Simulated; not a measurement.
System: Ti, space group P6_3/mmc (No. 194).

The given structure:
```xyz
6
Lattice="-2.9385 0.0000 0.0000 -1.4692 -2.5448 0.0000 0.0000 0.0000 13.9519" Properties=species:S:1:pos:R:3 pbc="T T T"
Ti   -1.4692   -0.8483   10.4637
Ti   -1.4692   -0.8483    1.1624
Ti   -1.4692   -0.8483    5.8131
Ti   -2.9385   -1.6965   12.7890
Ti   -2.9385   -1.6965    3.4877
Ti   -2.9385   -1.6965    8.1384
```

Calculation: rigid slide of a crystal across a plane by tilting cell vector c, one fault a cell, unrelaxed, by plane-wave density functional theory with PAW datasets, free energies less that of the undisturbed cell; scalar-relativistic. Level: PBE, no spin polarisation.

- wave cutoff: 420 eV
- k mesh: 23×23×5
- occupations: Gaussian
- smearing width: 0.15 eV
- k shift: (0, 0, 0) (mesh steps)
- start: relaxed
- height of the cut: 0 (fraction of cell vector c)
- slip vector: (1, 1) (multiples of cell vectors a and b)

Predict the fault energy and shear traction against slip. The slip takes the values 0.0000, 0.1667, 0.3333, 0.5000, 0.6667, 0.8333.

The highest fault energy among the points, the barrier to rigid slip along this vector, is 1130 mJ/m² at slip 0.333; a local minimum of 295 mJ/m² at slip 0.667 marks a metastable stacking fault. The shear traction goes from 0.00 GPa at slip 0.0000 to −4.37 GPa at 0.8333, not monotonically, with a high of 8.78 GPa at 0.1667 and a low of −6.35 GPa at 0.5000.

```json
{"slip (fraction of the slip vector)": "0.0000", "fault energy (mJ/m²)": "0.0", "shear traction (GPa)": "0.00"}
{"slip (fraction of the slip vector)": "0.1667", "fault energy (mJ/m²)": "506.2", "shear traction (GPa)": "8.78"}
{"slip (fraction of the slip vector)": "0.3333", "fault energy (mJ/m²)": "1125.7", "shear traction (GPa)": "0.00"}
{"slip (fraction of the slip vector)": "0.5000", "fault energy (mJ/m²)": "639.2", "shear traction (GPa)": "-6.35"}
{"slip (fraction of the slip vector)": "0.6667", "fault energy (mJ/m²)": "295.2", "shear traction (GPa)": "0.00"}
{"slip (fraction of the slip vector)": "0.8333", "fault energy (mJ/m²)": "346.3", "shear traction (GPa)": "-4.37"}
```

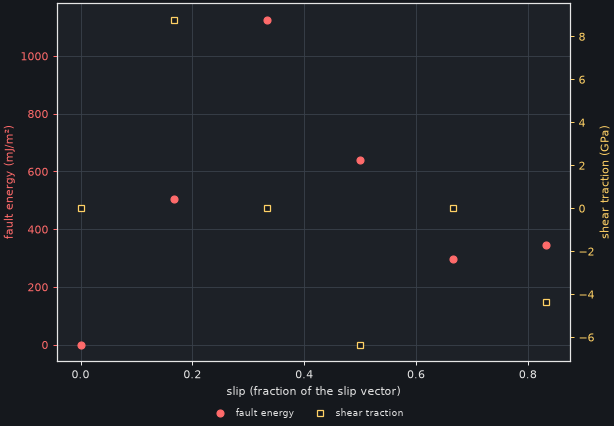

Timing: 6 of the runs behind this (PBE single point; inputs of 6 atoms) took 12 to 87 s of wall time each (median 60 s), on 2 threads of Intel Xeon 6975P-C (Granite Rapids). Launch command: `dft run input.yaml --threads 2 --pin off --max-ram 5120MiB --backend cpu --events-out ev --progress --plain --runs-dir out`. The hosts were shared with other jobs. The program was a development build.
